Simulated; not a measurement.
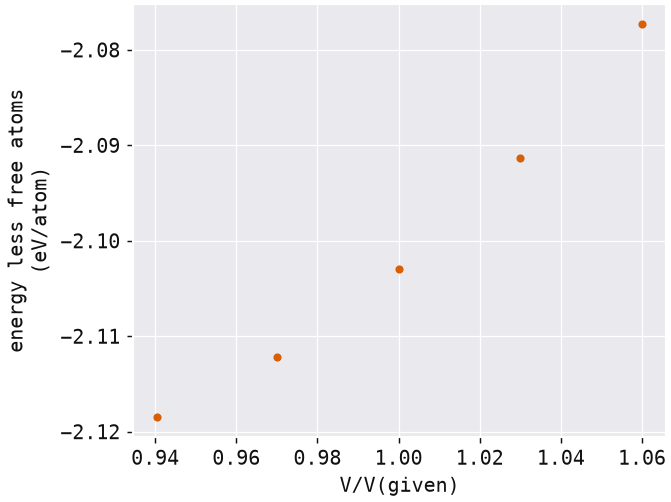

The figure shows the energy less free atoms against V/V(given) for Ba, space group Cmcm (No. 63).

Starting cell:
```cif
data_structure
_symmetry_space_group_name_H-M 'P 1'
_symmetry_Int_Tables_number 1
_cell_length_a 4.3858
_cell_length_b 4.3858
_cell_length_c 7.1900
_cell_angle_alpha 90.000
_cell_angle_beta 90.000
_cell_angle_gamma 70.041
_cell_volume 130.00
loop_
_atom_site_label
_atom_site_type_symbol
_atom_site_fract_x
_atom_site_fract_y
_atom_site_fract_z
_atom_site_occupancy
Ba1 Ba 0.74677 0.25323 0.25000 1
Ba2 Ba 0.25323 0.74677 0.75000 1
```

Calculation: periodic Kohn-Sham DFT of a crystal at fixed atoms, scaled to the stated factor times the given cell; pressure positive in compression, energy less spherical unpolarised free atoms. Level: PBEsol.

- method: all-electron LAPW
- relativity: scalar
- k mesh: 9×9×5
- occupations: Fermi–Dirac
- smearing width: 0.03 eV
- basis error target: 0.25 (meV/atom)
- nucleus: Gaussian

V(given) is 65.00 Å³/atom.

From this curve and the settings, what does the calculation give for the pressure at the same points?

The pressure falls from −0.407 GPa at V/V(given) 0.941 to −1.230 GPa at 1.060.

| V/V(given) | pressure (GPa) |
| --- | --- |
| 0.941 | −0.407 |
| 0.970 | −0.645 |
| 1.000 | −0.864 |
| 1.030 | −1.058 |
| 1.060 | −1.230 |

Keep in mind: no spin-orbit coupling on heavy atoms; the volumes run don't bracket the minimum of the energy, so any equilibrium value is extrapolated; the atomic fractions, and in a volume scan the shape, are frozen while scaling, which makes layered, chain and framework solids too stiff.

Time and hardware: 5 timed runs behind this (inputs of 2 atoms) took 15 to 32 s of wall time each (median 17 s), on one thread of Arm Neoverse V2. Launch command: `dft run input.yaml --threads 1 --pin off --max-ram 2048MiB --backend cpu --events-out ev --progress --plain --runs-dir out`. The hosts were shared with other jobs. The program was a development build.
